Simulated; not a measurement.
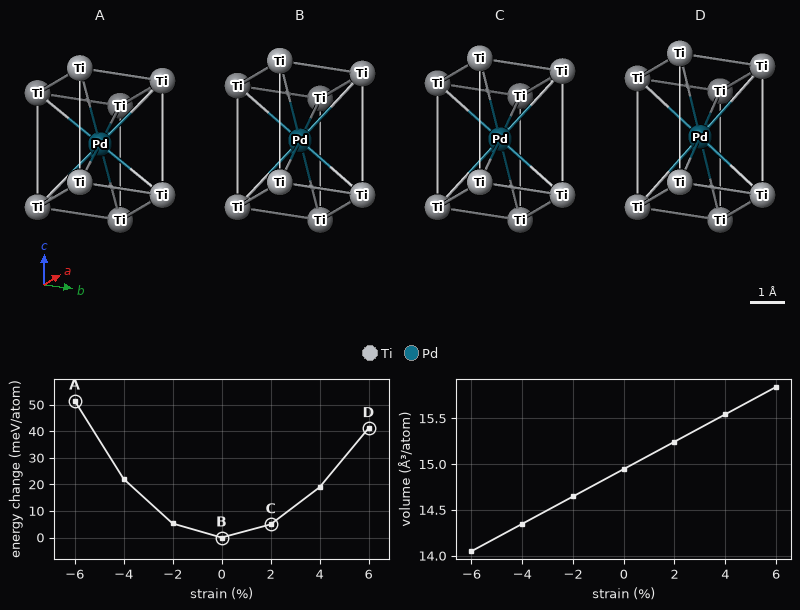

Members of a series of calculations on a crystal of TiPd (set up in P4/mmm), marked on the first curve. Style: ball-and-stick. Shown: the cell of the calculation, from a free direction.

Theory: DFT PBEsol, scalar-relativistic, plane waves, PAW. (plane-wave cutoff 420 eV; k-point mesh 16 × 16 × 12; occupations gaussian; smearing width 0.1 eV; no spin polarisation)

> Which kind of strain is it, and how does the structure respond?

Strain along c alone, the other axes held, atoms relaxed. A (strain −6.0 %): energy change 51.6 meV/atom, volume 14.05 Å³ per atom. B (strain 0.0 %): energy change 0.0 meV/atom, volume 14.95 Å³ per atom. C (strain 2.0 %): energy change 5.0 meV/atom, volume 15.25 Å³ per atom. D (strain 6.0 %): energy change 41.2 meV/atom, volume 15.84 Å³ per atom. The rest compares A with D. Cell: a = b unchanged at 2.792 Å, c 3.604 → 4.064 Å (+12.8 %). Volume +12.8 %. Near-neighbour distances before and after: Pd–Ti 2.673 → 2.833 Å.

Time and hardware: 7 of the runs behind this (PBEsol single point; inputs of 2 atoms) took 6 to 7.8 s of wall time each (median 6.1 s), on one thread (processor not recorded). The program was a development build.
